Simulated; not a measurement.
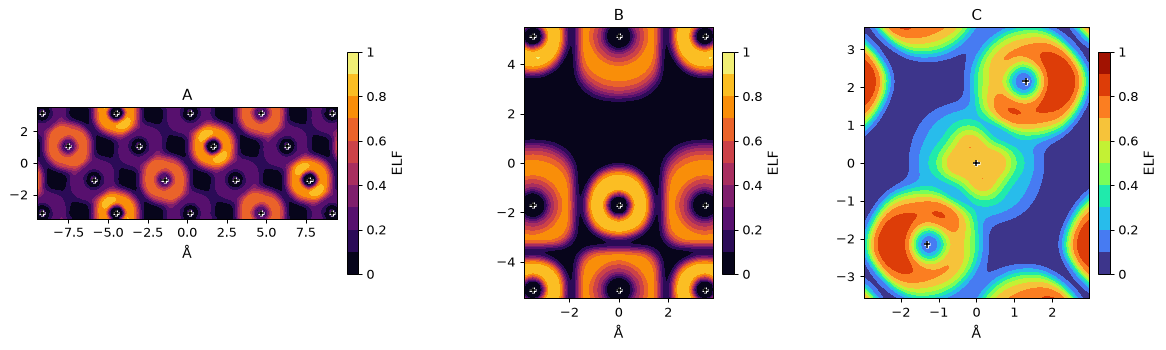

The ELF of 3 systems, each on a plane through atoms (crosses mark nuclei in the plane).

Method: DFT, r2SCAN+rVV10, plane waves, PAW.

System 1: PtSe2, the (110) plane of the conventional cell. Space group P-3m1; a cell that goes back to a database of computed crystals (as listed there, or changed since), not necessarily the ambient phase; started from the database structure prototype, which need not be the ambient phase.

```xyz
3
Lattice="3.7296 0.0000 0.0000 -1.8648 3.2300 0.0000 0.0000 0.0000 5.2659" Properties=species:S:1:pos:R:3 pbc="T T T"
Pt    0.0000    0.0000    0.0000
Se    1.8648    1.0766    3.9672
Se    0.0000    2.1533    1.2988
```

System 2: BaTe, the (110) plane of the conventional cell. Space group P6₃/mmc; a cell that goes back to a database of computed crystals (as listed there, or changed since), not necessarily the ambient phase; started from the BeO-186 prototype, which need not be the ambient phase.

```
Ba Te
1.0
     5.92888    0.00000    0.00000
    -2.96444    5.13456    0.00000
     0.00000    0.00000    6.96791
Ba Te
2 2
Direct
  0.33333 0.66667 0.75000
  0.66667 0.33333 0.25000
  0.33333 0.66667 0.25000
  0.66667 0.33333 0.75000
```

System 3: Ga2AsP, the (110) plane of the conventional cell. Space group R-3m; a cell that goes back to a database of computed crystals (as listed there, or changed since), not necessarily the ambient phase; started from the Ca2NCl-166 prototype, which need not be the ambient phase.

Question: Which map belongs to which system?

Answer: Panel A is system 3, Ga2AsP: the plane holds Ga, As and P. Ga–P (2.55 Å): the ELF peaks at about 0.85 in the valence shell of P, 0.9 Å from its nucleus, and is about 0.65 at the midpoint. Panel B is system 2, BaTe: the plane holds Ba and Te. Ba–Te (3.42 Å): the ELF peaks at about 0.75 in the valence shell of Te, 1.3 Å from its nucleus, and drops to about 0.10 between the two atoms: no shared electron pair shows on this line. Panel C is system 1, PtSe2: the plane holds Pt and Se. Pt–Se (2.51 Å): the ELF is about 0.50 at the midpoint.

Wall time of the runs: r2SCAN+rVV10 single point (2 runs, 3 to 4 atoms), 11 to 16 s each; r2SCAN+rVV10 relaxation (4 atoms), 49 s. They ran on 2 threads of AMD EPYC 7R13 (Zen 3). Launch command of the longest: `dft run input.yaml --threads 2 --pin off --max-ram 20275MiB --backend cpu --events-out ev --progress --plain --runs-dir out`. Each time covers all that its run computed. The hosts were shared, and the program was a development build.
